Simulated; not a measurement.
# Geometry relaxation of SrGe₂Pd₂ (part 1 of 2)

System: SrGe₂Pd₂ (I4/mmm, 5 atoms in the cell).
Method: DFT PBEsol, scalar-relativistic, plane waves, PAW, no spin polarisation.

The structure was made by swapping elements on the sites of another compound; it need not be a known phase. It belongs to a series of runs on one base structure; here: Si -> Ge on all its sites, cell and atoms relaxed. Figures and captions count atoms from 1; the log counts them from 0 in places.

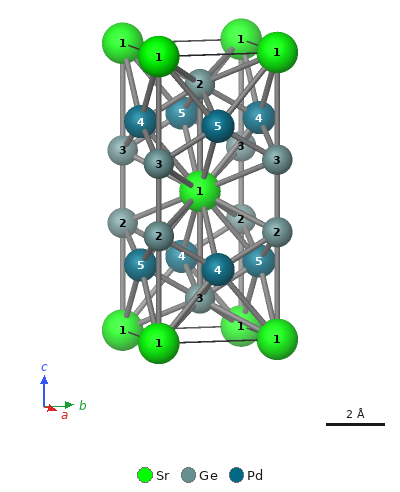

*The structure as given in the input (ball-and-stick view of the cell 2 times as large as that of the calculation, set on its symmetry axes, seen slightly off an axis; atoms are numbered from 1 in the order of the input). An atom can appear more than once, as a periodic image.*

## The input
```yaml
crystal:
  lattice:
    - [-2.1698897321, 2.1698897321, 5.0555733107]
    - [2.1698897321, -2.1698897321, 5.0555733107]
    - [2.1698897321, 2.1698897321, -5.0555733107]
  atoms:
    - { symbol: Sr, position: [0.0, 0.0, 0.0] }
    - { symbol: Ge, position: [0.3735900626, 0.3735900626, 0.0] }
    - { symbol: Ge, position: [0.6264099374, 0.6264099374, 0.0] }
    - { symbol: Pd, position: [0.75, 0.25, 0.5] }
    - { symbol: Pd, position: [0.25, 0.75, 0.5] }
basis:
  ecutwfc: 420
kpoints:
  mp_grid: { grid: [12, 12, 12] }
hamiltonian:
  xc: pbesol
scf:
  occupations: { method: gaussian, width: 0.1 }
output:
  forces: true
  stress: true
  eigenvalues: true
relax:
  adjacent_minimum: "off"
  f_tol: 0.01
  max_steps: 60
  cell: { stress_tol: 0.1 }
```

Launch command:
```bash
dft run input.yaml --threads 1 --pin off --max-ram 2560MiB --backend cpu --events-out ev --progress --plain --runs-dir out
```

## Log
```
Engine: dft, aarch64-unknown-linux-gnu
Pseudopotentials: kind: paw
Pseudopotential: Sr, paw, valence charge 10, recommended cutoff 420 eV (normal), Sr.paw
Pseudopotential: Ge, paw, valence charge 14, recommended cutoff 420 eV (normal), Ge.paw
Pseudopotential: Pd, paw, valence charge 18, recommended cutoff 420 eV (normal), Pd.paw
Functional definition: PBEsol
  exchange = pbesol_x
  correlation = pbesol_c
Crystal: 5 atoms, lattice volume = 95.215 Å³
Basis set: ecut = 420 eV, 1865 PW (Γ), exchange–correlation on 80×80×80 points (8 copies of the dense FFT grid, shifted against one another)
Bands: 45, of which v1, the nominal top of the filled ones, is band 37 counted from 1 (36 counted from 0)
Symmetry: 16 space group operations
Space group: I4/mmm (ITA 139), of the structure as read, at distance tolerance 4.6e-5 Å
k-points: 163 of 1728
Non-local potential: Sr, projectors of the file, l = 0: 3, l = 1: 2, l = 2: 2
Non-local potential: Ge, projectors of the file, l = 0: 2, l = 1: 2, l = 2: 3, l = 3: 1
Non-local potential: Pd, projectors of the file, l = 0: 2, l = 1: 2, l = 2: 2, l = 3: 1
PAW form: soft (Blöchl's): semilocal exchange-correlation on the pseudo side does not see the compensation charge
PAW frozen core: Sr, regenerated for the run's functional, and the local potential with it (the file was generated under x = pbe(κ = 0.804, μ = 0.2195149727645171), c = pbe(β = 0.06672455060314922))
PAW frozen core: Ge, regenerated for the run's functional, and the local potential with it (the file was generated under x = pbe(κ = 0.804, μ = 0.2195149727645171), c = pbe(β = 0.06672455060314922))
PAW frozen core: Pd, regenerated for the run's functional, and the local potential with it (the file was generated under x = pbe(κ = 0.804, μ = 0.2195149727645171), c = pbe(β = 0.06672455060314922))
PAW one-centre angular grid: Sr, 110 points (default); XC on 64 Gauss nodes
PAW one-centre angular grid: Ge, 590 points (default); XC on 64 Gauss nodes
PAW one-centre angular grid: Pd, 590 points (default); XC on 64 Gauss nodes
Initial density: superposition of atomic densities (neutral atoms: chi_scale 0, normalization atom), corrected by the library's trained network
Initial wavefunctions: pseudopotential atomic-orbital guess
Functional: x = pbesol(κ = 0.804, μ = 0.12345679012345678), c = pbesol(β = 0.046)
SCF iter   1: F=—  HF=-25816.212052 eV  |F-HF|=—  |Δ(HF+E_count)|=         —  Δρ=5.33e-3  dr2=2.61e-2  ethr=1.77e-3  ⟨swp⟩=6.9  Hψ=30329  notcnv=0  defer=54
preconditioner: auto → Kerker (q_TF=auto, 2.616 Å⁻¹)  [metal: Δε(μ)=0.005 eV  Ē_g=16.375 eV  σ=0.100 eV  W_gap=0.03  n_scr=32 (ndim 8)  ℏωp=28.5 eV  f_vac=0.000  D(μ)=2.82/eV (n_scr^D=14)]
SCF iter   2: F=—  HF=-25816.209694 eV  |F-HF|=—  |Δ(HF+E_count)|=   2.36e-3  Δρ=2.67e-3  dr2=9.27e-3  ethr=3.53e-5  ⟨swp⟩=2.8  Hψ=14951  notcnv=0  defer=95
SCF iter   3: F=—  HF=-25816.208010 eV  |F-HF|=—  |Δ(HF+E_count)|=   1.68e-3  Δρ=7.41e-4  dr2=5.99e-4  ethr=1.25e-5  ⟨swp⟩=2.0  Hψ=9017  notcnv=0  defer=95
SCF iter   4: F=—  HF=-25816.207898 eV  |F-HF|=—  |Δ(HF+E_count)|=   1.12e-4  Δρ=3.07e-4  dr2=1.96e-4  ethr=8.10e-7  ⟨swp⟩=2.0  Hψ=11431  notcnv=0  defer=95
SCF iter   5: F=—  HF=-25816.207854 eV  |F-HF|=—  |Δ(HF+E_count)|=   4.41e-5  Δρ=1.52e-4  dr2=6.01e-5  ethr=2.65e-7  ⟨swp⟩=2.0  Hψ=10112  notcnv=0  defer=95
SCF iter   6: F=—  HF=-25816.207839 eV  |F-HF|=—  |Δ(HF+E_count)|=   1.55e-5  Δρ=5.00e-5  dr2=3.59e-6  ethr=8.12e-8  ⟨swp⟩=2.0  Hψ=9390  notcnv=0  defer=95
SCF iter   7: F=—  HF=-25816.207838 eV  |F-HF|=—  |Δ(HF+E_count)|=   7.15e-7  Δρ=2.55e-5  dr2=1.54e-6  ethr=4.86e-9  ⟨swp⟩=2.0  Hψ=9789  notcnv=0  defer=95
SCF iter   8: F=—  HF=-25816.207838 eV  |F-HF|=—  |Δ(HF+E_count)|=   3.43e-7  Δρ=6.70e-6  dr2=1.30e-7  ethr=2.08e-9  ⟨swp⟩=2.0  Hψ=8456  notcnv=0  defer=95
SCF iter   9: F=-25816.207838 eV  HF=-25816.207838 eV  |F-HF|=1.28e-8  |Δ(HF+E_count)|=   2.96e-8  Δρ=2.56e-6  dr2=1.47e-8  ethr=1.35e-10  ⟨swp⟩=9.2  Hψ=29515  notcnv=0
SCF 1 converged in 9 iterations: F = -25816.207838 eV  dr2 = 1.47e-8
  greatest PAW one-centre occupation: 0.999 electrons in one spin orbital (limit 2), on the Pd atom at site 4 (counted from 0), in its partial waves of l = 0
relax step   1: F+E_penalty+E_count = -25816.20783751 eV  Δ(F+E_penalty+E_count) = +0.000e0 eV  max|allowed force component| = 1.725e-1 eV/Å  Δτ_max = 0.0000 Å  P = +1.500 GPa  Ω = 95.215 Å³  (9 SCF iters, dr2 threshold 1.00e-7 eV, accepted)
Crystal: 5 atoms, lattice volume = 97.148 Å³
Basis set: ecut = 420 eV, 1921 PW (Γ), exchange–correlation on 80×80×80 points (8 copies of the dense FFT grid, shifted against one another)
Initial density: handed on by an earlier stage of this run
Initial wavefunctions: those handed on with the density
iter 1 solved again at ethr=6.86e-5 eV; its pass at ethr=3.10e-3 eV (dr2=5.08e-2 eV) is discarded
SCF iter   1: F=—  HF=-25816.228844 eV  |F-HF|=—  |Δ(HF+E_count)|=         —  Δρ=4.82e-3  dr2=5.26e-2  ethr=6.86e-5  ⟨swp⟩=1.4  Hψ=32058  notcnv=0
preconditioner: auto → Kerker (q_TF=auto, 2.607 Å⁻¹)  [metal: Δε(μ)=0.019 eV  Ē_g=16.369 eV  σ=0.100 eV  W_gap=0.11  n_scr=32 (ndim 8)  ℏωp=28.2 eV  f_vac=0.000  D(μ)=2.74/eV (n_scr^D=14)]
SCF iter   2: F=—  HF=-25816.222601 eV  |F-HF|=—  |Δ(HF+E_count)|=   6.24e-3  Δρ=2.33e-3  dr2=1.65e-2  ethr=6.86e-5  ⟨swp⟩=1.0  Hψ=7335  notcnv=0
SCF iter   3: F=—  HF=-25816.219498 eV  |F-HF|=—  |Δ(HF+E_count)|=   3.10e-3  Δρ=5.98e-4  dr2=1.58e-3  ethr=2.23e-5  ⟨swp⟩=1.9  Hψ=7749  notcnv=0
SCF iter   4: F=—  HF=-25816.219161 eV  |F-HF|=—  |Δ(HF+E_count)|=   3.37e-4  Δρ=2.24e-4  dr2=8.36e-5  ethr=2.13e-6  ⟨swp⟩=2.0  Hψ=9289  notcnv=0
SCF iter   5: F=—  HF=-25816.219142 eV  |F-HF|=—  |Δ(HF+E_count)|=   1.85e-5  Δρ=7.99e-5  dr2=8.31e-6  ethr=1.13e-7  ⟨swp⟩=2.0  Hψ=11907  notcnv=0
SCF iter   6: F=—  HF=-25816.219137 eV  |F-HF|=—  |Δ(HF+E_count)|=   5.73e-6  Δρ=4.23e-5  dr2=2.35e-6  ethr=1.12e-8  ⟨swp⟩=2.0  Hψ=11899  notcnv=0
SCF iter   7: F=-25816.219136 eV  HF=-25816.219136 eV  |F-HF|=1.28e-7  |Δ(HF+E_count)|=   8.38e-7  Δρ=1.04e-5  dr2=1.79e-7  ethr=6.76e-10  ⟨swp⟩=4.3  Hψ=34719  notcnv=0
SCF 2 converged in 7 iterations: F = -25816.219136 eV  dr2 = 1.79e-7
relax step   2: F+E_penalty+E_count = -25816.21913564 eV  Δ(F+E_penalty+E_count) = -1.130e-2 eV  max|allowed force component| = 1.079e-1 eV/Å  Δτ_max = 0.0164 Å  P = -0.270 GPa  Ω = 97.148 Å³  energy of the carried Pulay correction = -3.598e-4 eV  (7 SCF iters, dr2 threshold 5.00e-7 eV, accepted)
Crystal: 5 atoms, lattice volume = 97.096 Å³
iter 1 solved again at ethr=8.86e-8 eV; its pass at ethr=3.10e-3 eV (dr2=6.56e-5 eV) is discarded
SCF iter   1: F=—  HF=-25816.220139 eV  |F-HF|=—  |Δ(HF+E_count)|=         —  Δρ=4.19e-4  dr2=6.57e-5  ethr=8.86e-8  ⟨swp⟩=2.8  Hψ=32224  notcnv=0
preconditioner: auto → Kerker (q_TF=auto, 2.608 Å⁻¹)  [metal: Δε(μ)=0.021 eV  Ē_g=16.345 eV  σ=0.100 eV  W_gap=0.12  n_scr=32 (ndim 8)  ℏωp=28.2 eV  f_vac=0.000  D(μ)=2.77/eV (n_scr^D=14)]
SCF iter   2: F=—  HF=-25816.220133 eV  |F-HF|=—  |Δ(HF+E_count)|=   6.14e-6  Δρ=2.16e-4  dr2=1.77e-5  ethr=8.86e-8  ⟨swp⟩=2.0  Hψ=11672  notcnv=0
SCF iter   3: F=—  HF=-25816.220131 eV  |F-HF|=—  |Δ(HF+E_count)|=   2.24e-6  Δρ=3.43e-5  dr2=1.73e-6  ethr=2.40e-8  ⟨swp⟩=2.0  Hψ=9871  notcnv=0
iter 4 did not close the SCF: its close was put off for the readings that it lacked (scf_convergence_deferred on its scf_iter line)
SCF iter   4: F=-25816.220130 eV  HF=-25816.220131 eV  |F-HF|=4.31e-7  |Δ(HF+E_count)|=   2.40e-7  Δρ=1.39e-5  dr2=4.06e-7  ethr=2.34e-9  ⟨swp⟩=2.0  Hψ=11810  notcnv=0
iter 5 did not close the SCF: its close was put off for the readings that it lacked (scf_convergence_deferred on its scf_iter line)
SCF iter   5: F=-25816.220131 eV  HF=-25816.220131 eV  |F-HF|=7.49e-8  |Δ(HF+E_count)|=   1.27e-7  Δρ=5.80e-6  dr2=8.40e-8  ethr=5.49e-10  ⟨swp⟩=2.0  Hψ=11795  notcnv=0
SCF iter   6: F=-25816.220131 eV  HF=-25816.220131 eV  |F-HF|=6.78e-9  |Δ(HF+E_count)|=   2.05e-8  Δρ=2.53e-6  dr2=1.17e-8  ethr=1.14e-10  ⟨swp⟩=2.0  Hψ=20873  notcnv=0
SCF 3 converged in 6 iterations: F = -25816.220131 eV  dr2 = 1.17e-8
relax step   3: F+E_penalty+E_count = -25816.22013068 eV  Δ(F+E_penalty+E_count) = -9.950e-4 eV  max|allowed force component| = 4.250e-2 eV/Å  Δτ_max = 0.0054 Å  P = -0.096 GPa  Ω = 97.096 Å³  energy of the carried Pulay correction = -3.504e-4 eV  (6 SCF iters, dr2 threshold 5.00e-7 eV, accepted)
Crystal: 5 atoms, lattice volume = 97.079 Å³
iter 1 solved again at ethr=4.15e-8 eV; its pass at ethr=3.10e-3 eV (dr2=3.07e-5 eV) is discarded
SCF iter   1: F=—  HF=-25816.220325 eV  |F-HF|=—  |Δ(HF+E_count)|=         —  Δρ=2.69e-4  dr2=2.61e-5  ethr=4.15e-8  ⟨swp⟩=3.0  Hψ=34028  notcnv=0
preconditioner: auto → Kerker (q_TF=auto, 2.608 Å⁻¹)  [metal: Δε(μ)=0.026 eV  Ē_g=16.348 eV  σ=0.100 eV  W_gap=0.15  n_scr=32 (ndim 8)  ℏωp=28.2 eV  f_vac=0.000  D(μ)=2.77/eV (n_scr^D=14)]
SCF iter   2: F=—  HF=-25816.220327 eV  |F-HF|=—  |Δ(HF+E_count)|=   1.77e-6  Δρ=1.41e-4  dr2=9.26e-6  ethr=3.53e-8  ⟨swp⟩=1.0  Hψ=7335  notcnv=0
SCF iter   3: F=—  HF=-25816.220325 eV  |F-HF|=—  |Δ(HF+E_count)|=   1.40e-6  Δρ=2.29e-5  dr2=1.08e-6  ethr=1.25e-8  ⟨swp⟩=2.0  Hψ=11363  notcnv=0
SCF iter   4: F=—  HF=-25816.220325 eV  |F-HF|=—  |Δ(HF+E_count)|=   2.24e-7  Δρ=1.08e-5  dr2=2.49e-7  ethr=1.46e-9  ⟨swp⟩=2.0  Hψ=11868  notcnv=0
iter 5 did not close the SCF: its close was put off for the readings that it lacked (scf_convergence_deferred on its scf_iter line)
SCF iter   5: F=-25816.220325 eV  HF=-25816.220325 eV  |F-HF|=3.72e-8  |Δ(HF+E_count)|=   7.93e-8  Δρ=4.61e-6  dr2=4.19e-8  ethr=3.36e-10  ⟨swp⟩=2.0  Hψ=11819  notcnv=0
SCF iter   6: F=-25816.220325 eV  HF=-25816.220325 eV  |F-HF|=2.55e-9  |Δ(HF+E_count)|=   9.87e-9  Δρ=1.81e-6  dr2=4.80e-9  ethr=5.67e-11  ⟨swp⟩=2.1  Hψ=24507  notcnv=0
SCF 4 converged in 6 iterations: F = -25816.220325 eV  dr2 = 4.80e-9
relax step   4: F+E_penalty+E_count = -25816.22032508 eV  Δ(F+E_penalty+E_count) = -1.944e-4 eV  max|allowed force component| = 2.806e-4 eV/Å  Δτ_max = 0.0035 Å  P = +0.006 GPa  Ω = 97.079 Å³  energy of the carried Pulay correction = -3.473e-4 eV  (6 SCF iters, dr2 threshold 1.13e-7 eV, accepted)
Initial wavefunctions: pseudopotential atomic-orbital guess (no wavefunctions were taken with the density)
iter 1 solved again at ethr=3.57e-6 eV; its pass at ethr=3.10e-3 eV (dr2=2.64e-3 eV) is discarded
SCF iter   1: F=—  HF=-25816.220151 eV  |F-HF|=—  |Δ(HF+E_count)|=         —  Δρ=6.18e-4  dr2=7.81e-6  ethr=3.57e-6  ⟨swp⟩=3.2  Hψ=46844  notcnv=0
eigensolver tolerance schedule: the retry pair's looser diagonalisation over-reported the residual by 337.39 of it (diagonalisation noise at 0.64 of the residual, at the tolerance the schedule requests for it); recorded, not acted on — ethr = c·dr2/N_el stays at c = 1.0e-1
preconditioner: auto → Kerker (q_TF=auto, 2.608 Å⁻¹)  [metal: Δε(μ)=0.026 eV  Ē_g=16.347 eV  σ=0.100 eV  W_gap=0.15  n_scr=32 (ndim 8)  ℏωp=28.2 eV  f_vac=0.000  D(μ)=2.77/eV (n_scr^D=14)]
SCF iter   2: F=—  HF=-25816.220533 eV  |F-HF|=—  |Δ(HF+E_count)|=   3.82e-4  Δρ=3.14e-4  dr2=2.01e-6  ethr=1.06e-8  ⟨swp⟩=2.1  Hψ=12617  notcnv=0
SCF iter   3: F=—  HF=-25816.220656 eV  |F-HF|=—  |Δ(HF+E_count)|=   1.22e-4  Δρ=6.60e-6  dr2=1.64e-8  ethr=2.72e-9  ⟨swp⟩=2.1  Hψ=9930  notcnv=0
SCF iter   4: F=—  HF=-25816.220656 eV  |F-HF|=—  |Δ(HF+E_count)|=   1.30e-8  Δρ=1.41e-6  dr2=1.72e-9  ethr=2.21e-11  ⟨swp⟩=2.0  Hψ=12329  notcnv=0
iter 5 did not close the SCF: its close was put off for the readings that it lacked (scf_convergence_deferred on its scf_iter line)
SCF iter   5: F=-25816.220656 eV  HF=-25816.220656 eV  |F-HF|=4.73e-11  |Δ(HF+E_count)|=  8.00e-11  Δρ=3.95e-7  dr2=1.74e-10  ethr=2.32e-12  ⟨swp⟩=2.0  Hψ=11855  notcnv=0
SCF iter   6: F=-25816.220656 eV  HF=-25816.220656 eV  |F-HF|=1.46e-11  |Δ(HF+E_count)|=  1.09e-11  Δρ=1.85e-7  dr2=4.86e-11  ethr=1.00e-12  ⟨swp⟩=3.1  Hψ=24798  notcnv=0
SCF 5 converged in 6 iterations: F = -25816.220656 eV  dr2 = 4.86e-11
relax step   5: F+E_penalty+E_count = -25816.22065571 eV  Δ(F+E_penalty+E_count) = -3.306e-4 eV  max|allowed force component| = 3.324e-4 eV/Å  Δτ_max = 0.0000 Å  P = +0.003 GPa  Ω = 97.079 Å³  stress off target by 1.27e-2 GPa  SCF on the basis re-selected at this cell (its energy is not comparable with the rows above)  (6 SCF iters)
```

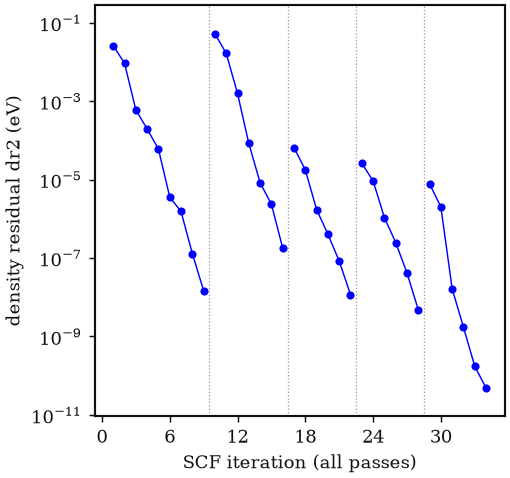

*Convergence of the self-consistent field: density residual dr2 against the SCF iteration. The dotted lines part the SCF passes of the relaxation: geometry steps, rejected trials and re-solves on a re-selected basis.*

The 5 passes take 6 to 9 iterations each, 34 in all.

Run time: the PBEsol cell relaxation behind this (5 atoms in its input) needed 3.8 min on one thread of Arm Neoverse V1, with a peak memory of 0.76 GiB. The host was shared with other jobs. The program was a development build.
